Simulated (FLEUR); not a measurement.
# A series of single points on LaP

System: LaP (2 atoms in the cell).
Method: Kohn-Sham DFT of a periodic cell, PBE, all-electron, no spin polarisation (FLEUR MaX-R8.1 (later development tree)).

The 7 runs differ only in the geometry, by an even scaling of the cell at fixed fractional positions. The structure derives from an entry of the Crystallography Open Database.

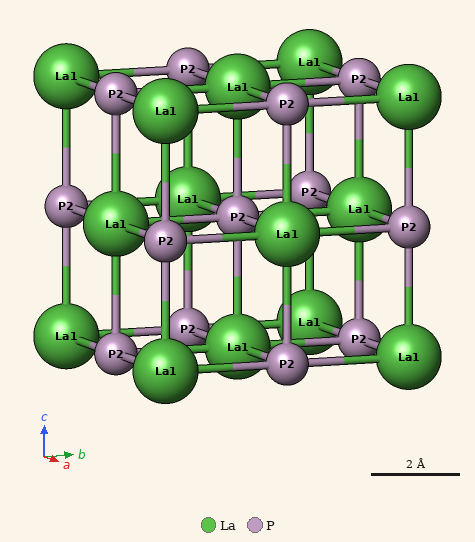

Figure 1. The structure of run 4 (ball-and-stick view of the cell 4 times as large as that of the calculation, set on its symmetry axes, seen slightly off an axis; atoms are numbered from 1 in the order of the input).

### Input of run 4
```
<?xml version="1.0" encoding="UTF-8" standalone="no"?>
<fleurInput fleurInputVersion="0.39">
   <comment>
      LaP                                                                                                 
   </comment>
   <calculationSetup>
      <cutoffs Kmax="4.47" Gmax="13.9" GmaxXC="13.9" numbands="0"/>
      <scfLoop itmax="60" minDistance="0.00001" maxIterBroyd="15" imix="Anderson" alpha="0.05" precondParam="0.0" spinf="2.0" sdNocoIR="T"/>
      <coreElectrons ctail="T" frcor="F" kcrel="0" coretail_lmax="0"/>
      <xcFunctional name="pbe" relativisticCorrections="F"/>
      <magnetism jspins="1"/>
      <soc l_soc="F" theta="0.0" phi="0.0" spav="F"/>
      <expertModes spex="0" secvar="F"/>
      <geometryOptimization l_f="T" forcealpha="1.0" forcemix="BFGS" epsdisp="0.0005" epsforce="0.0002"/>
      <ldaU l_linMix="F" mixParam="0.05" spinf="1.0"/>
   </calculationSetup>
   <cell>
      <bzIntegration valenceElectrons="22.0" mode="hist" fermiSmearingEnergy="0.00183747">
         <kPointListSelection listName="default-1"/>
         <!-- k-points included here -->
         <xi:include xmlns:xi="http://www.w3.org/2001/XInclude" href="kpts.xml"> </xi:include>
      </bzIntegration>
      <!-- symmetry operations included here -->
      <xi:include xmlns:xi="http://www.w3.org/2001/XInclude" href="sym.xml"> </xi:include>
      <bulkLattice scale="1.0">
         <bravaisMatrix>
            <row-1>    0.0000000000000000     5.6927999503575002     5.6927999503575002</row-1>
            <row-2>    5.6927999503575002     0.0000000000000000     5.6927999503575002</row-2>
            <row-3>    5.6927999503575002     5.6927999503575002     0.0000000000000000</row-3>
         </bravaisMatrix>
      </bulkLattice>
   </cell>
   <atomSpecies>
      <species name="Lanthanum (La)" element="La" atomicNumber="57">
         <mtSphere radius="2.66" gridPoints="879" logIncrement="0.015"/>
         <atomicCutoffs lmax="11" lnonsphr="8"/>
         <electronConfig flipSpins="F">
            <coreConfig>(1s1/2) (2s1/2) (2p1/2) (2p3/2) (3s1/2) (3p1/2) (3p3/2) (4s1/2) (3d3/2) (3d5/2) (4p1/2) (4p3/2) (4d3/2) (4d5/2)</coreConfig>
            <valenceConfig>(5s1/2) (5p1/2) (5p3/2) (6s1/2) (5d3/2) (5d5/2)</valenceConfig>
            <stateOccupation state="(5d3/2)" spinUp="0.200000" spinDown="0.200000"/>
            <stateOccupation state="(5d5/2)" spinUp="0.300000" spinDown="0.300000"/>
         </electronConfig>
         <energyParameters s="6" p="5" d="5" f="4"/>
         <lo type="SCLO" l="0" n="5" eDeriv="0"/>
         <lo type="HELO" l="1" n="6" eDeriv="0"/>
         <lo type="HELO" l="1" n="6" eDeriv="1"/>
         <lo type="SCLO" l="2" n="5" eDeriv="2"/>
         <lo type="SCLO" l="3" n="4" eDeriv="2"/>
      </species>
      <species name="Phosphorous (P)" element="P" atomicNumber="15">
         <mtSphere radius="2.19" gridPoints="747" logIncrement="0.016"/>
         <atomicCutoffs lmax="9" lnonsphr="7"/>
         <electronConfig flipSpins="F">
            <coreConfig>(1s1/2) (2s1/2)</coreConfig>
            <valenceConfig>(2p1/2) (2p3/2) (3s1/2) (3p1/2) (3p3/2)</valenceConfig>
            <stateOccupation state="(3p1/2)" spinUp="0.500000" spinDown="0.500000"/>
            <stateOccupation state="(3p3/2)" spinUp="1.000000" spinDown="1.000000"/>
         </electronConfig>
         <energyParameters s="3" p="3" d="3" f="4"/>
         <lo type="SCLO" l="1" n="2" eDeriv="0"/>
         <lo type="SCLO" l="0" n="3" eDeriv="2"/>
         <lo type="SCLO" l="2" n="3" eDeriv="2"/>
         <lo type="SCLO" l="3" n="4" eDeriv="2"/>
      </species>
   </atomSpecies>
   <atomGroups>
      <atomGroup species="Lanthanum (La)">
         <relPos label="                   1">.0000000000 .0000000000 .0000000000</relPos>
         <force calculate="T" relaxXYZ="TTT"/>
      </atomGroup>
      <atomGroup species="Phosphorous (P)">
         <relPos label="                   2">1.000/2.000 1.000/2.000 1.000/2.000</relPos>
         <force calculate="T" relaxXYZ="TTT"/>
      </atomGroup>
   </atomGroups>
   <output dos="F" band="F" slice="F">
      <checks vchk="F" cdinf="F"/>
      <bandDOS minEnergy="-.5*Htr" maxEnergy="0.5*Htr" sigma="0.015" storeEVData="T"/>
      <vacuumDOS vacdos="F" integ="F" star="F" nstars="0" locx1="0.0" locy1="0.0" locx2="0.0" locy2="0.0" nstm="0" tworkf="0.0"/>
      <unfoldingBand unfoldBand="F" supercellX="1" supercellY="1" supercellZ="1"/>
      <plotting iplot="0" polar="F">
         <plot TwoD="T" vec1="  1.0  0.0  0.0" vec2="  0.0  1.0  0.0" vec3="  0.0  0.0  1.0" zero="  0.0  0.0  0.0" file="plot"/>
      </plotting>
      <chargeDensitySlicing numkpt="0" minEigenval="0.0" maxEigenval="0.0" nnne="0" pallst="F"/>
      <specialOutput eonly="F"/>
      <moessbauerParams electricFieldGradient="T" isomerShift="T" coreHyperfine="T" valenceHyperfine="T"/>
      <magneticCircularDichroism mcd="F" energyLo="-10.0" energyUp="0.0"/>
   </output>
  <!-- We include the file relax.xml here to enable relaxations (see documentation) -->
  <xi:include xmlns:xi="http://www.w3.org/2001/XInclude" href="relax.xml"> <xi:fallback/> </xi:include>
</fleurInput>
```

Command:
```bash
inpgen -f crystal.txt -profile fastHighL; fleur_MPI
```

Lattice vectors (Å) and fractional positions of run 4:
```
   0.000000    3.012500    3.012500
   3.012500    0.000000    3.012500
   3.012500    3.012500    0.000000
La  0.000000  0.000000  0.000000
P   0.500000  0.500000  0.500000
```

Run 6 has the same physical settings and fractional positions; its lattice vectors (Å) are:
```
   0.000000    3.052143    3.052143
   3.052143    0.000000    3.052143
   3.052143    3.052143    0.000000
```

### Results, with one run withheld

```tsv
run	volume per atom (Å³)	free energy per atom, from the lowest run given (meV)
1	25.699	38.03
2	26.245	19.66
3	26.792	7.56
4	27.339	1.17
5	27.886	0.00
6	28.432	?
7	28.979	11.40
```

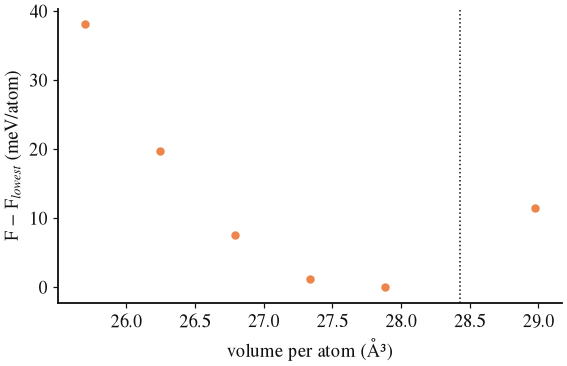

Figure 2. Free energy per atom of the runs given; the dotted line marks run 6.

What should run 6 give?

A cubic polynomial in V^(−2/3) (the Birch–Murnaghan form), fitted to the 6 runs given, misses them by under 0.01 meV per atom. With x = V^(−2/3) − 0.11078 Å⁻², it reads F = 3.0645 + 3898.8 x + 1.1732e+06 x² − 1.0545e+06 x³ (meV per atom). At run 6 it gives 3.54 meV per atom, and the run itself gives 3.56. The fit has its minimum at 27.742 Å³ per atom, where V d²F/dV² gives 72 GPa: the bulk modulus at this level, since symmetry fixes the shape and the positions.

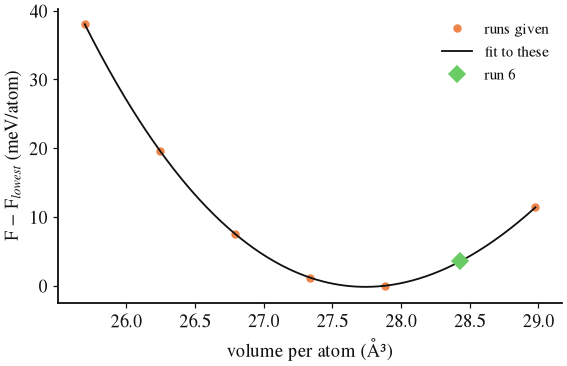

Figure 3. The fit and the withheld run.

### Output (run 6)
```
Welcome to FLEUR        (www.flapw.de)
      MaX-Release 8.1          (www.max-centre.eu)

 ========== k-point set info ==========
 Selected k-point list: default-1
 k-point list type: mesh
 8 x 8 x 8
 Number of k points: 29

 ------------Calculation Setup---------------------------
 Number of MPI-tasks      :            1
 Number of PE/node        :            1
 Number of OMP-threads    :            1
 Most efficient MPI parallelization for:
           1          29
 Additional eigenvalue parallelization possible
 Number of basis functions:          674
 Approximate size of matrices (H+S) per k-point:         0.007 GB
 --------------------------------------------------------

 Iteration:     1   Distance:       6.24655010 me/bohr^3

 Iteration:     2   Distance:       5.57878343 me/bohr^3

 Iteration:     3   Distance:       2.78368723 me/bohr^3

 Iteration:     4   Distance:       1.83892603 me/bohr^3

 Iteration:     5   Distance:       0.93664987 me/bohr^3

 Iteration:     6   Distance:       0.26109510 me/bohr^3

 Iteration:     7   Distance:       0.23181546 me/bohr^3

 Iteration:     8   Distance:       0.03492228 me/bohr^3

 Iteration:     9   Distance:       0.02063676 me/bohr^3

 Iteration:    10   Distance:       0.00233771 me/bohr^3

 Iteration:    11   Distance:       0.00164484 me/bohr^3

 Iteration:    12   Distance:       0.00030457 me/bohr^3

 Iteration:    13   Distance:       0.00004006 me/bohr^3

 Iteration:    14   Distance:       0.00003341 me/bohr^3

 Iteration:    15   Distance:       0.00000516 me/bohr^3

 ********************************************************************
 Run finished successfully
 Stop message:
   all done
 ********************************************************************
```

Wall-clock times with 2 atoms in the input: PBE equation of state (6 runs), 46 to 59 s each; PBE single point, 71 s. They ran on one thread of Arm Neoverse V2. Each time covers all that its run computed. The hosts were shared with other jobs, which can slow a run.
